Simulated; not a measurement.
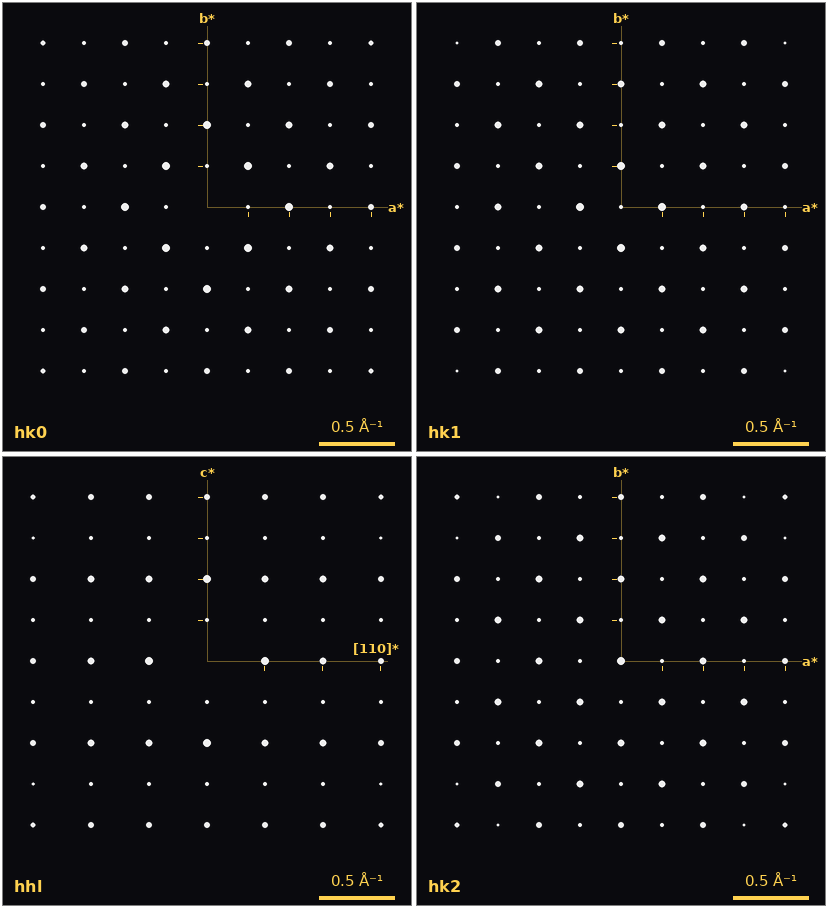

Four undistorted layers of reciprocal space, calculated for a single crystal (X-rays, kinematic |F|², B = 0.5 Å²). Tick marks count the reciprocal lattice steps of the conventional cell along each axis.

The compound is YbAg. Structure: the geometry relaxed with the program, DFT, PAW plane waves, r2scan+U.

Question: Read the reciprocal cell and give the direct cell.

Answer: a* = 0.274, b* = 0.274, c* = 0.274 Å⁻¹; the cell is cubic with a = 3.65 Å.

Question: List the systematic absences.

Answer: Reflections are present only under these conditions. hkl: no condition; hk0: no condition; hhl: no condition; h00: no condition. The lattice is primitive (P).

Question: Which space groups fit?

Answer: The intensities have Laue symmetry m-3m (the hk0 layer shows 4mm, hk1 shows 4mm). With these conditions the candidates are P432 (No. 207), P-43m (No. 215), Pm-3m (No. 221). Diffraction geometry alone does not choose among them; the structure has Pm-3m.

Timing: the run behind this (4 atoms in its input) took 33 s of wall time on 2 threads of Intel Xeon 6975P-C (Granite Rapids). The host was shared, so the time is rough. The program was a development build.
